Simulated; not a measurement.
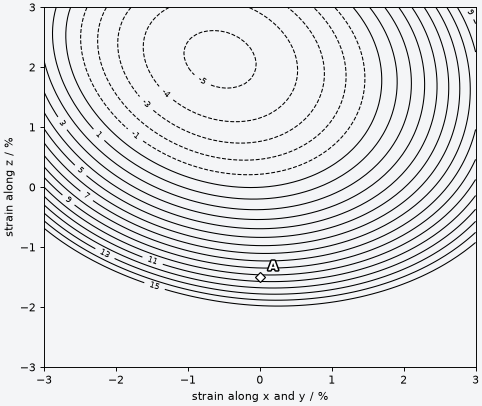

CaH₂O₂ (P-3m1, No. 164; 5 atoms in the cell). The cell is strained homogeneously, by one strain along x and y and another along z, with fractional coordinates fixed (x along [1 0 0], z along [0 0 1] of the conventional cell). The first coordinate is: strain along x and y; the second: strain along z. The scan uses a 5 × 5 grid. All energies are given in meV/atom relative to the unstrained cell. The reference cell is the one listed in the database, not relaxed at this level. Theory: DFT PBE+D3(BJ), scalar-relativistic, plane waves, PAW. Settings: cutoff 420 eV, k-mesh 9×9×6 in the order of the run's cell vectors, gaussian smearing 0.05 eV, no spin polarisation.

The picture shows contour lines labelled in meV/atom (none above 15), the point A. Between grid points the surface is interpolated.

### Is A at rest? If not, where is it pushed?

A, at strain along x and y = 0.0 %, strain along z = −1.5 %, is not a stationary point. The computed force is 0.35 meV/atom for each 1 % towards larger values of strain along x and y and 9 meV/atom for each 1 % towards larger values of strain along z.
